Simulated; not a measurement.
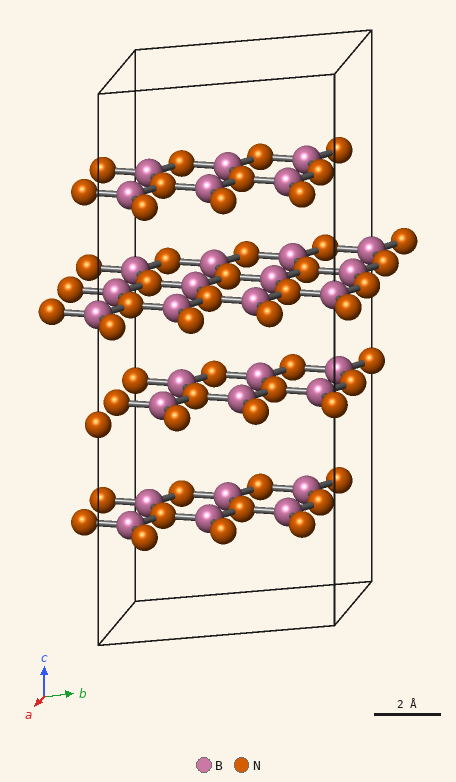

*The input geometry (ball-and-stick view of the 2 × 3 repeat of the cell, with the vacuum cut short, seen slightly off an axis; bonded neighbours outside the cell are drawn too).*

## Single-point calculation, with input and output: BN

System: BN (slab, 8 atoms in the cell).
Method: DFT PBEsol, scalar-relativistic, plane waves, PAW, no spin polarisation.

The structure derives from a Materials Project entry. It belongs to a series of runs on one base structure; here: (0 0 1) slab cut from the bulk.

**The input**
```yaml
crystal:
  lattice:
    - [2.5041946702, 0.0, 0.0]
    - [-1.2520973351, 2.1686962004, 0.0]
    - [0.0, 0.0, 25.4461306388]
  atoms:
    - { symbol: B, position: [0.6666666667, 0.3333333333, 0.294740293] }
    - { symbol: "N", position: [0.3333333333, 0.6666666667, 0.2948009271] }
    - { symbol: B, position: [0.3333333333, 0.6666666667, 0.4315598863] }
    - { symbol: "N", position: [0.0, 0.0, 0.4316205204] }
    - { symbol: B, position: [0.0, 0.0, 0.5683794796] }
    - { symbol: "N", position: [0.6666666667, 0.3333333333, 0.5684401137] }
    - { symbol: B, position: [0.6666666667, 0.3333333333, 0.7051990729] }
    - { symbol: "N", position: [0.3333333333, 0.6666666667, 0.705259707] }
basis:
  ecutwfc: 420
kpoints:
  mp_grid: { grid: [12, 12, 1] }
hamiltonian:
  xc: pbesol
scf:
  occupations: { method: gaussian, width: 0.05 }
output:
  forces: true
  stress: true
  eigenvalues: true
  write_density: true
  write_potential: true
  elf: true
  volumetric_format: npy
efield:
  axis: 3
  dipole_correction: true
  ramp_width: 0.04
```

Launched with:
```bash
dft run input.yaml --threads 1 --pin off --max-ram 2560MiB --backend cpu --events-out ev --progress --plain --runs-dir out
```

**What the program printed**
```
Engine: dft, aarch64-unknown-linux-gnu
Pseudopotentials: kind: paw
Pseudopotential: B, paw, valence charge 3, recommended cutoff 420 eV (normal), B.paw
Pseudopotential: N, paw, valence charge 5, recommended cutoff 420 eV (normal), N.paw
Functional definition: PBEsol
  exchange = pbesol_x
  correlation = pbesol_c
Crystal: 8 atoms, lattice volume = 138.194 Å³
Basis set: ecut = 420 eV, 2695 PW (Γ), exchange–correlation on 36×36×360 points (8 copies of the dense FFT grid, shifted against one another)
Bands: 24, of which v1, the nominal top of the filled ones, is band 16 counted from 1 (15 counted from 0)
Symmetry: 6 space group operations
Space group: P3m1 (ITA 156), of the structure as read, at distance tolerance 5.2e-5 Å
k-points: 19 of 144 (time reversal used)
Non-local potential: B, projectors of the file, l = 0: 2, l = 1: 2, l = 2: 1
Non-local potential: N, projectors of the file, l = 0: 2, l = 1: 2, l = 2: 1
PAW form: soft (Blöchl's): semilocal exchange-correlation on the pseudo side does not see the compensation charge
PAW frozen core: B, regenerated for the run's functional, and the local potential with it (the file was generated under x = pbe(κ = 0.804, μ = 0.2195149727645171), c = pbe(β = 0.06672455060314922))
PAW frozen core: N, regenerated for the run's functional, and the local potential with it (the file was generated under x = pbe(κ = 0.804, μ = 0.2195149727645171), c = pbe(β = 0.06672455060314922))
PAW one-centre angular grid: B, 110 points (default); XC on 64 Gauss nodes
PAW one-centre angular grid: N, 110 points (default); XC on 64 Gauss nodes
Initial density: superposition of atomic densities (neutral atoms: chi_scale 0, normalization atom), corrected by the library's trained network
Initial wavefunctions: pseudopotential atomic-orbital guess
Functional: x = pbesol(κ = 0.804, μ = 0.12345679012345678), c = pbesol(β = 0.046)
SCF iter   1: F=—  HF=-2135.118936 eV  |F-HF|=—  |Δ(HF+E_count)|=         —  Δρ=6.60e-3  dr2=5.34e-2  ethr=1.77e-3  p=-0.004 e·Å  D=-5.19e-3 V/Å  ΔV_dip=0.13 eV  dr2_dipole=6.00e-5  V_vac-E_F(+/−)=3.36/3.22 eV  ⟨swp⟩=7.9  Hψ=2713  notcnv=0
efield: sawtooth ramp at fractional position 0.9800 (placed from the atoms, in the widest stretch of the axis that holds none; the zero of the levels goes with the place), width 0.0400; the density the first Hamiltonian is built on has a dipole p = -0.004 e·Å; the dipole correction subtracts the counter field D = -5.19e-3 V/Å, which shifts the + side's vacuum level by +0.13 eV against the − side's; the planar-averaged density in the ramp window peaks in size at 1.2e-4 e/Å³
preconditioner: auto → none  [insulator: Δε(μ)=4.196 eV  Ē_g=14.950 eV  σ=0.050 eV  W_gap=1.00  n_scr=16 (ndim 8)  ℏωp=17.9 eV  f_vac=0.455  D(μ)=0.00/eV (n_scr^D=0)  ε∞_Penn≈2.4]
SCF iter   2: F=—  HF=-2135.108228 eV  |F-HF|=—  |Δ(HF+E_count)|=   1.07e-2  Δρ=2.31e-3  dr2=5.91e-3  ethr=1.67e-4  p=-0.009 e·Å  D=-1.15e-2 V/Å  ΔV_dip=0.29 eV  dr2_dipole=5.82e-6  V_vac-E_F(+/−)=3.82/3.53 eV  ⟨swp⟩=2.4  Hψ=983  notcnv=0  defer=63
SCF iter   3: F=—  HF=-2135.107027 eV  |F-HF|=—  |Δ(HF+E_count)|=   1.20e-3  Δρ=7.20e-4  dr2=3.56e-4  ethr=1.85e-5  p=-0.008 e·Å  D=-9.93e-3 V/Å  ΔV_dip=0.25 eV  dr2_dipole=1.26e-6  V_vac-E_F(+/−)=3.74/3.49 eV  ⟨swp⟩=2.0  Hψ=679  notcnv=0  defer=63
SCF iter   4: F=—  HF=-2135.107309 eV  |F-HF|=—  |Δ(HF+E_count)|=   2.82e-4  Δρ=1.91e-4  dr2=8.63e-5  ethr=1.11e-6  p=-0.009 e·Å  D=-1.13e-2 V/Å  ΔV_dip=0.29 eV  dr2_dipole=1.29e-6  V_vac-E_F(+/−)=3.83/3.54 eV  ⟨swp⟩=2.6  Hψ=675  notcnv=0  defer=63
SCF iter   5: F=—  HF=-2135.107329 eV  |F-HF|=—  |Δ(HF+E_count)|=   2.00e-5  Δρ=5.70e-5  dr2=2.15e-6  ethr=2.70e-7  p=-0.008 e·Å  D=-1.08e-2 V/Å  ΔV_dip=0.27 eV  dr2_dipole=1.35e-8  V_vac-E_F(+/−)=3.82/3.54 eV  ⟨swp⟩=2.0  Hψ=597  notcnv=0  defer=63
SCF iter   6: F=—  HF=-2135.107335 eV  |F-HF|=—  |Δ(HF+E_count)|=   6.10e-6  Δρ=1.31e-5  dr2=1.01e-7  ethr=6.71e-9  p=-0.008 e·Å  D=-1.08e-2 V/Å  ΔV_dip=0.28 eV  dr2_dipole=4.71e-9  V_vac-E_F(+/−)=3.82/3.55 eV  ⟨swp⟩=2.0  Hψ=635  notcnv=0  defer=63
iter 7 met the thresholds in force, and the SCF goes on: an eigenvalue changes by 42.50 meV, over its tolerance of 10.00 meV (output.eigenvalues, Limitations)
SCF iter   7: F=-2135.107336 eV  HF=-2135.107336 eV  |F-HF|=1.15e-7  |Δ(HF+E_count)|=   6.61e-7  Δρ=3.75e-6  dr2=2.36e-8  ethr=3.13e-10  p=-0.008 e·Å  D=-1.08e-2 V/Å  ΔV_dip=0.27 eV  dr2_dipole=2.75e-9  V_vac-E_F(+/−)=3.82/3.55 eV  ⟨swp⟩=16.9  Hψ=3806  notcnv=0
SCF iter   8: F=-2135.107336 eV  HF=-2135.107336 eV  |F-HF|=1.78e-9  |Δ(HF+E_count)|=   1.28e-7  Δρ=9.82e-7  dr2=9.31e-10  ethr=7.37e-11  p=-0.008 e·Å  D=-1.08e-2 V/Å  ΔV_dip=0.27 eV  dr2_dipole=5.46e-11  V_vac-E_F(+/−)=3.82/3.55 eV  ⟨swp⟩=11.3  Hψ=3242  notcnv=0
SCF 1 converged in 8 iterations: F = -2135.107336 eV  dr2 = 9.31e-10
  greatest PAW one-centre occupation: 0.795 electrons in one spin orbital (limit 2), on the N atom at site 3 (counted from 0), in its partial waves of l = 0
```

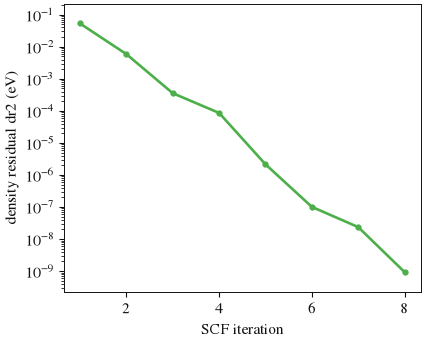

*Convergence of the self-consistent field: density residual dr2 against the SCF iteration.*

The residual falls at every step.

```
WARN: The output density's exchange-correlation potential varies sharply where the density is thin. Do not read a vacuum level from v_tot or v_xc, or from such a field of the output density. On a cell that repeats whose density bears no net charge and no dipole along the vacuum's axis use v_es (v_loc + v_h of the components); under efield.dipole_correction with no amplitude use v_es + v_field, which holds any external_charges[].barrier, or the levels of the report's work_function block, which leave it out; under a non-zero efield.amplitude the vacuum is tilted and has no level; on a cell that repeats and bears such a dipole with no correction it is tilted too, and efield.dipole_correction with no amplitude gives each side of its ramp a level where efield: is served; in a cell that repeats whose density bears a net charge (total_charge, or a fill off its count) it is curved and has none; of a slab under crystal.periodic whose density bears no net charge use v_es, which has a level on each side, short of where the two are joined; of another it falls or rises all the way out and has none; of a slab beside external_charges read slab_vacuum_level instead, which it has where they leave it neutral. The grid or the basis barely resolves most such structure, and the values can differ between equally converged runs; as a rule a tighter scf.convergence.dr2_threshold does not remove it. Where the density itself ripples (under the LDA too) a higher basis.ecutwfc lessens it. The files hold the spikes' plane waves up to the density's cutoff. Files: v_tot_of_output_density and the like, and their columns of v_z.tsv (output.write_potential); v_xc_of_output_density and the like, and their columns of v_comp_z.tsv (output.write_potential_components). Measured: with its Gaussian average of σ = 0.25 Å subtracted twice, the exchange-correlation potential is over 0.1 eV at 253 of the grid points where the equally averaged density (valence and model cores) is under 1e-3 e/Å³, and 0.296 eV at the most among them, at an averaged density of 2.1e-7 e/Å³. The input density's (outcome.potential() and, of a run that writes arrays, v_tot and v_xc) is over 0.1 eV, so measured, at 9 points of its own thin density, 0.140 eV at the most. See output.write_potential in the manual, Limitations
SCF converged after 8 iterations
an eigenvalue changed by more than its tolerance at an iteration that met the thresholds in force, so the SCF went on 1 time: the last check found none over its tolerance
Free energy (F): -2135.107336 eV
Harris-Foulkes:  -2135.107336 eV  (|F-HF|=1.78e-9)
Internal energy: -2135.107336 eV  (E = F + TS)
E sigma→0 (E₀):  -2135.107336 eV
Fermi energy:    1.840079 eV
Dipole field:    D = -0.010768 V/Å  (p = -0.008223 e·Å, saw-weighted, corrected)
Work function:   Φ+ = 3.8208 eV   Φ− = 3.5468 eV
Levels:          The Fermi level and band energies are counted from a zero that moves with the ramp; work functions are not
--- Per-component energies (eV) ---
  E_band       = -240.108238
  E_kinetic    = 730.746440
  E_local      = -17282.991301  (includes V_loc(G=0)·N_el)
  E_nonlocal   = 231.949626
  E_hartree    = 8313.196724
  E_xc         = -364.637933
  E_vxc        = -454.333229  (∫ρ·V_xc dr)
  E_paw        = -795.696798  (= ΣΔE_a)
  E_vpaw       = -91.875348  (= ΣTr[D̂ρ^β])
  E_aug_tail   = 0.000384  (compensation charges beyond the density's cutoff)
  E_efield     = 0.000044  (sawtooth field / dipole correction)
  E_vefield    = 0.000155  (∫n·V_field dr)
  E_ewald      = 7032.154239
  E_core_change = 0.171239  (= ΣΔE_core)
  E_smearing   = -0.000000  (= −TS)
  E_closure    = 0.000000  (closes the sum)
  Σ components = -2135.107336   (vs F -2135.107336, Δ=0.00e0)
--- Forces (eV/Å), atoms counted from 1 ---
  atom   1  B      0.00000000     0.00000000     0.04343117
  atom   2  N      0.00000000    -0.00000000    -0.04528843
  atom   3  B      0.00000000     0.00000000     0.01575958
  atom   4  N      0.00000000    -0.00000000    -0.01602612
  atom   5  B      0.00000000     0.00000000     0.01593813
  atom   6  N      0.00000000    -0.00000000    -0.01569108
  atom   7  B      0.00000000     0.00000000    -0.00531846
  atom   8  N      0.00000000    -0.00000000     0.00712816
  max |Σ_I F_I| component: 6.71e-5 eV/Å
--- Stress (GPa, compression-positive) ---
       -0.033919      -0.000000      -0.000000
       -0.000000      -0.033919       0.000000
       -0.000000       0.000000       0.023267
  P = ⅓ Tr σ = -0.0149 GPa (-0.149 kbar)
--- Band table (eV; the first three rows and the last of 19) ---
  k-point 0: bands = ["-18.1585", "-18.0505", "-17.9567", "-17.8447", "-6.3504", "-5.9443", "-5.4253", "-4.9471", "-1.8197", "-1.8197", "-1.7347", "-1.7347", "-1.6473", "-1.6473", "-1.5587", "-1.5587", "4.3829", "4.7566", "5.3260", "6.1529", "6.3972", "7.7453", "8.0287", "9.3007"]
  k-point 1: bands = ["-18.0236", "-17.9162", "-17.8227", "-17.7113", "-6.1645", "-5.7620", "-5.2482", "-4.7745", "-2.3803", "-2.2949", "-2.2074", "-2.1194", "-2.0802", "-1.9951", "-1.9077", "-1.8190", "4.6195", "4.9841", "5.5450", "6.3667", "6.6054", "7.9204", "8.1814", "9.3850"]
  k-point 2: bands = ["-17.6262", "-17.5206", "-17.4282", "-17.3186", "-5.6141", "-5.2244", "-4.7292", "-4.2705", "-3.7930", "-3.7054", "-3.6180", "-3.5310", "-2.7147", "-2.6294", "-2.5419", "-2.4531", "5.2761", "5.6272", "6.1591", "6.9790", "7.1488", "8.3568", "8.4276", "9.5737"]
  k-point 18: bands = ["-14.4274", "-14.3431", "-14.2556", "-14.1663", "-8.4647", "-8.3839", "-8.2964", "-8.2091", "-7.6443", "-7.5610", "-7.4736", "-7.3876", "-0.5235", "-0.4493", "-0.3618", "-0.2527", "4.0994", "4.1857", "4.2728", "4.4003", "11.5213", "11.5950", "11.6472", "11.7964"]
```

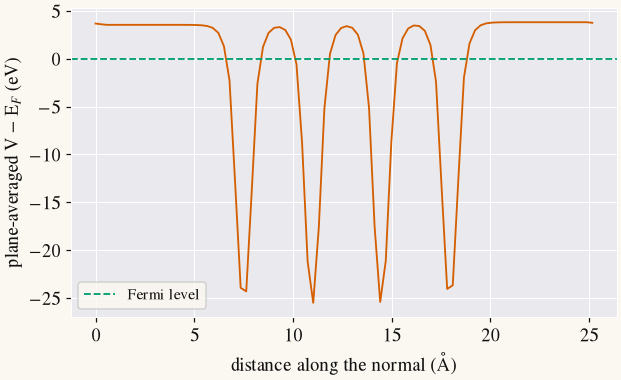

*Plane average of the electrostatic potential energy of an electron across the cell, from the Fermi level.*

The vacuum level lies 3.82 eV above the Fermi level on the upper side and 3.55 eV on the lower.

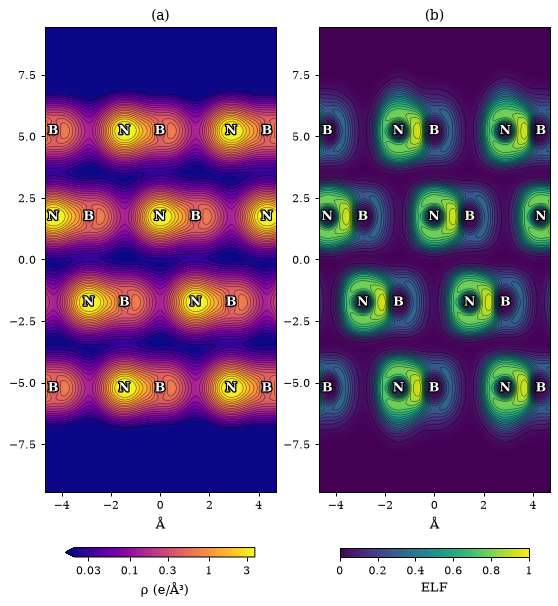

*(a) valence pseudo-density; (b) ELF on the (110) plane of the calculation cell, a cut from vacuum to vacuum.*

B–N (1.45 Å): ρ at the midpoint is about 1.8 e/Å³; the ELF peaks at about 0.95 between the atoms (a polar covalent bond). The density dies away to nearly zero in the vacuum. The fields are those of the smooth PAW valence density.

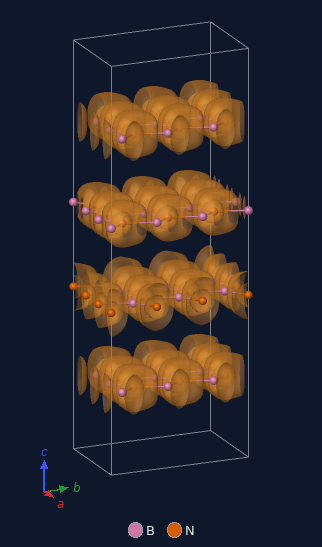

*Isosurface of the ELF at 0.7 (orange), seen slightly off an axis. Only the valence region is drawn (cores and ρ < 0.01 e/Å³ removed). Sticks mark near contacts.*

Counts are for one cell; the picture repeats the cell along the surface.  Values along some short contacts: B–N (1.45 Å): the ELF peaks at about 0.95 between the atoms, which marks a polar covalent bond.

**Summary**

- outcome: converged
- electrons treated: 32
- free energy: −2135.1073 eV
- vacuum level above the Fermi level, top face: 3.82 eV
- vacuum level above the Fermi level, bottom face: 3.55 eV
- Fermi energy: 1.840 eV
- gap on the k-point mesh: 4.19 eV
- vacuum level above the Fermi level (upper face): 3.82 eV
- largest force (length of the vector): 0.045 eV/Å
- hardware: 1 thread of Arm Neoverse V2, 128 GiB of memory available, shared host
- wall time: 10 s
- peak memory: 0.34 GiB

The program warns: the exchange-correlation potential is rough where the density is thin.
